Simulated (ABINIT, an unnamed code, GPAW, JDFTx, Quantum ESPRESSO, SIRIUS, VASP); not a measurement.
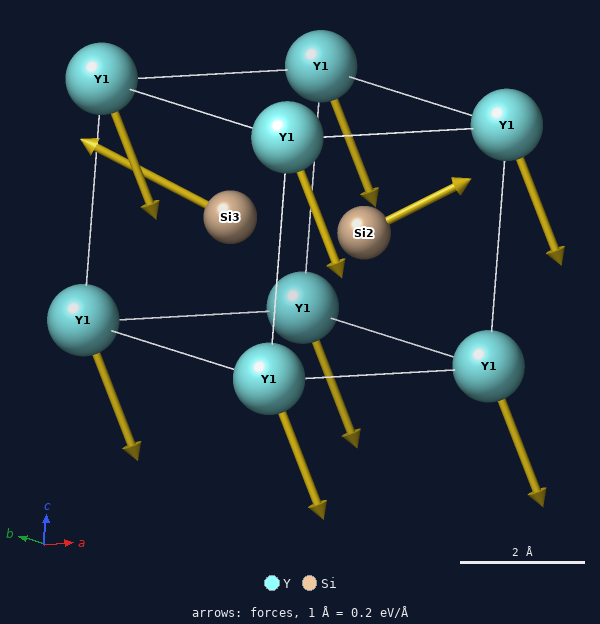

YSi2 (3 atoms) with its atoms moved off their places at random, by some hundredths of an ångström. The arrows are the forces from ABINIT (JTH PAW PBE v2.0). The parent cell is a structure as deposited in the Crystallography Open Database.

```
Y Si
1.0
     3.85000    0.00000    0.00000
    -1.92500    3.33420    0.00000
     0.00000    0.00000    4.14000
Y Si
1 2
Direct
  0.99892 0.00083 0.00705
  0.66797 0.32804 0.49821
  0.33790 0.65846 0.49908
```

The same cell was run in seven programs or potential sets. Alike in all runs: functional PBE; k mesh 8 × 8 × 7 on the run's cell of 3 atoms; occupations fermi-dirac, width 0.05 eV; no spin polarisation; no spin-orbit coupling. The table gives the size of the force on each atom, with the net force on the cell removed.

| program | force on Y1 (eV/Å) | force on Si2 (eV/Å) | force on Si3 (eV/Å) |
| --- | --- | --- | --- |
| ABINIT (JTH PAW PBE v2.0) | 0.387 | 0.317 | 0.469 |
| VASP (PBE potentials, release 64 Y_sv, Si) | 0.387 | 0.317 | 0.471 |
| unnamed-code LAPW (all-electron) | 0.387 | 0.318 | 0.472 |
| JDFTx (PseudoDojo 0.5 standard) | 0.388 | 0.319 | 0.473 |
| Quantum ESPRESSO (SSSP 1.3 efficiency) | 0.388 | 0.320 | 0.474 |
| GPAW (PAW data 1.2.1) | ? | ? | ? |
| SIRIUS (PseudoDojo 0.4.1 standard) | 0.388 | 0.319 | 0.473 |

**Estimate the row of GPAW (PAW data 1.2.1).**

0.386 eV/Å on Y1, 0.322 eV/Å on Si2 and 0.476 eV/Å on Si3. The medians of the other rows are 0.387, 0.319, 0.472 eV/Å.

**How well do the programs agree?**

The force on Si3, the largest, spans 0.469 to 0.476 eV/Å. Against the median force vectors, the rows deviate by 0.001 eV/Å rms or less as a rule and by 0.003 eV/Å at most. With one functional throughout, the spread comes from potentials, basis sets and numerical settings. Deviations count direction as well as size.

Cost of the runs:

|  | ABINIT | VASP | unnamed code | JDFTx | Quantum ESPRESSO | GPAW | SIRIUS |
| --- | --- | --- | --- | --- | --- | --- | --- |
| wall time | – | – | 72 s | – | – | – | – |
| run on | 1 thread | 1 core | 2 threads | 1 thread | 1 thread | 1 thread | 1 thread |
| processor | Arm Neoverse V2 | Intel Xeon Platinum 8375C (Ice Lake) | Arm Neoverse V1 | Intel Xeon Platinum 8488C (Sapphire Rapids) | Arm Neoverse V1 | Arm Neoverse V2 | Intel Xeon Platinum 8488C (Sapphire Rapids) |
| launch command | `abinit run.abi > log 2>&1` | `mpirun -np 1 vasp_std > vasp.out` | `dft run input.yaml --threads 2 --pin off --max-ram 6144MiB --backend cpu --events-out ev --progress --plain --runs-dir out` | `jdftx -c 1 -i YSi2.in -o YSi2.out` | `OMP_NUM_THREADS=1 pw.x -in pw.in > pw.out` | `OMP_NUM_THREADS=1 python run.py` | several commands |

Each time is that of a single run on a shared host, so it is rough. A run may also have computed things that aren't shown. The unnamed code was a development build. The version of Quantum ESPRESSO was 7.5.
